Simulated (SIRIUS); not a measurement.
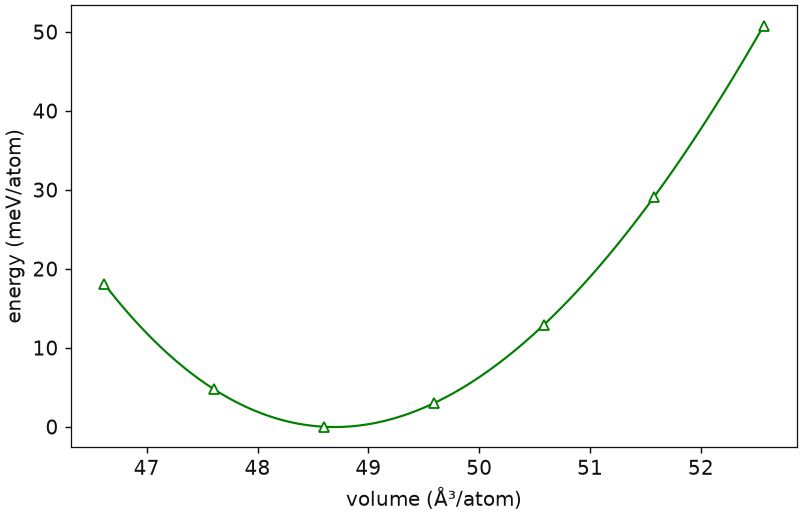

The picture above shows the energy against volume for WS₂, space group P-6m2 (No. 187).

The given structure:
```
CELL_PARAMETERS angstrom
3.18352 0.00000 0.00000
-1.59176 2.75701 0.00000
0.00000 0.00000 16.95058
ATOMIC_POSITIONS crystal
W 0.00000 0.00000 0.00000
S 0.33333 0.66667 0.09200
S 0.33333 0.66667 0.90800
```

Computed with SIRIUS 7.12.0: all-electron LAPW DFT, no spin polarisation; energies at scaled volumes of the given cell, shape and fractions fixed, counted from the fit's minimum, third-order Birch-Murnaghan fit. Level: PBEsol.

- k mesh: 10×10×2
- occupations: Fermi–Dirac
- smearing width: 0.05 eV
- potentials: all electron FP LAPW
- program settings: basis apw+lo standard, gk cutoff 3.91 1/bohr, pw cutoff 20 1/bohr

### Give the fitted equation-of-state parameters.

A third-order Birch–Murnaghan fit gives V0 = 48.70 Å³/atom, B0 = 60.6 GPa and B′ = 4.3.

Limits of the calculation: the atomic fractions, and in a volume scan the shape, are frozen while scaling, which makes layered, chain and framework solids too stiff.

The computed values:

```tsv
volume (Å³/atom)	energy (meV/atom)
46.62	18.11
47.61	4.80
48.60	0.03
49.59	3.00
50.58	12.94
51.58	29.10
52.57	50.80
```

A run of the PBEsol equation of state behind this (3 atoms in its input) needed 85 min (wall time) on 2 threads of Intel Xeon at 2.5 GHz (Skylake/Cascade Lake). The host was shared, so the time is rough.
